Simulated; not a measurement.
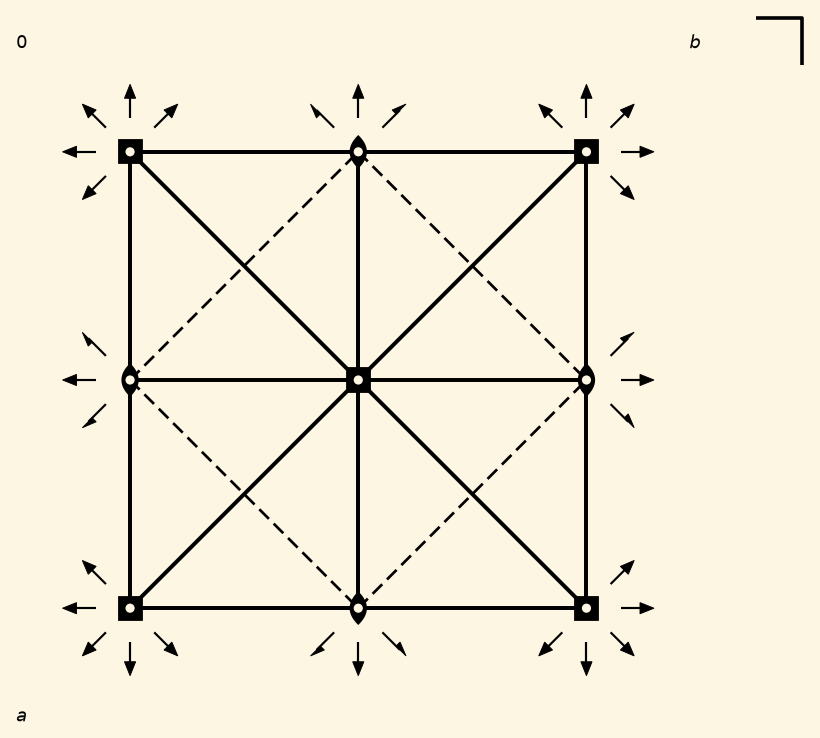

Symmetry elements of a space group, projected down c, computed from the operations of a computed or model structure of composition SrPb3.

Graphical symbols as in the International Tables (origin upper left, heights as fractions; handed screw axes are marked by their printed symbols).

Give the Hermann–Mauguin symbol and number.

Answer. P4/mmm (No. 123); primitive tetragonal, point group 4/mmm, 16 general positions a cell.

List the elements shown.

Answer. 4 axes along c at (0, 0), (1/2, 1/2); 2 axes along c at (0, 1/2), (1/2, 0); inversion centres at (0, 0), (0, 1/2), (1/2, 0), (1/2, 1/2); mirror planes holding c and [1 1 0] or [−1 1 0]; in-plane glide planes holding c and [1 1 0] or [−1 1 0]; mirror planes normal to a, at x = 0, 1/2; mirror planes normal to b, at y = 0, 1/2; a mirror plane normal to c at height 0; 2 axes along [1 1 0] at height 0; 2 axes along [−1 1 0] at height 0; 2 axes along a at height 0; 2 axes along b at height 0; 2₁ axes along [1 1 0] at height 0; 2₁ axes along [−1 1 0] at height 0. Heights repeat every half period; positions are (a, b) fractions, modulo 1.

Cost: the calculation behind this (4 atoms in its input) took 90 s of wall time on one thread (processor not recorded). The program was a development build.
